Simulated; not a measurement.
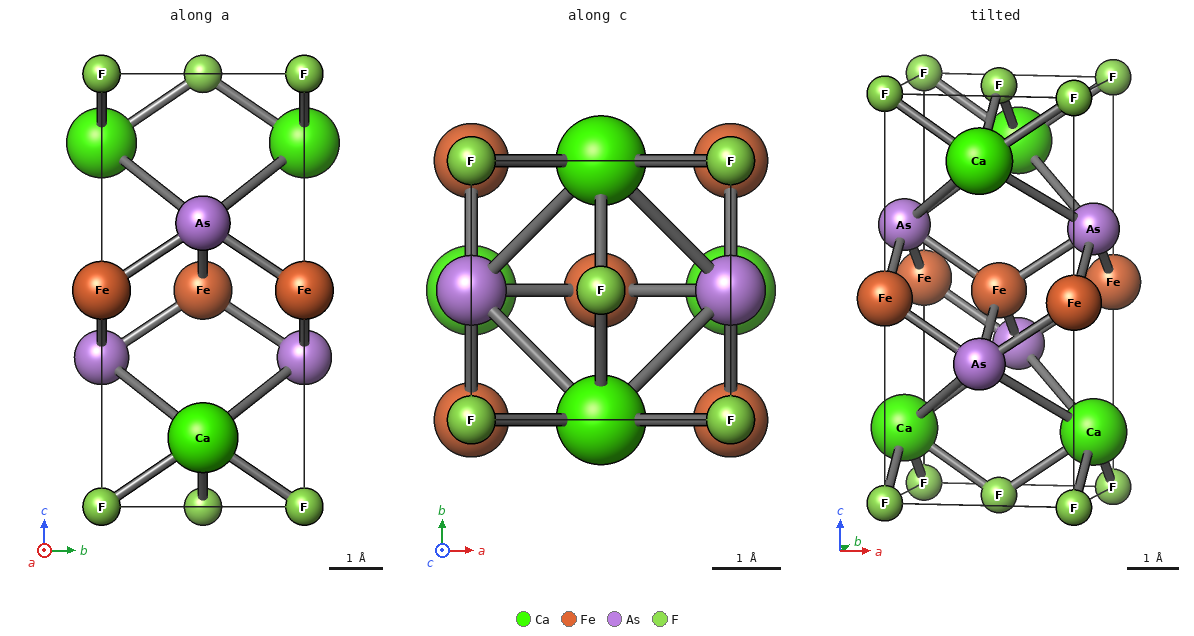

The crystal in a ball-and-stick representation, seen along the a axis, along the c axis and slightly off an axis. The wireframe shows the conventional unit cell.

Counted as bonded: As–Ca up to 3.84 Å, As–Fe up to 2.92 Å, Ca–F up to 2.94 Å (cut-off distances).

Formula?

Answer. CaFeAsF. The cell holds 2 Ca, 2 Fe, 2 As, 2 F, counting shared atoms by their share.

Give the crystal system and centring.

Answer. Primitive tetragonal.

Space group?

Answer. P4/nmm (No. 129), with Ca on 2c, Fe on 2b, As on 2c and F on 2a.

It derives from a structure listed in the Materials Project. It was relaxed at fixed volume with DFT PBE, scalar-relativistic, plane waves, PAW.

Time and hardware: the PBE fixed-volume relaxation behind this (8 atoms in its input) needed 2.3 min of wall time on 2 threads of AMD EPYC 7B13 (Zen 3), with a peak memory of 0.94 GiB. The host was shared, and the program was a development build.
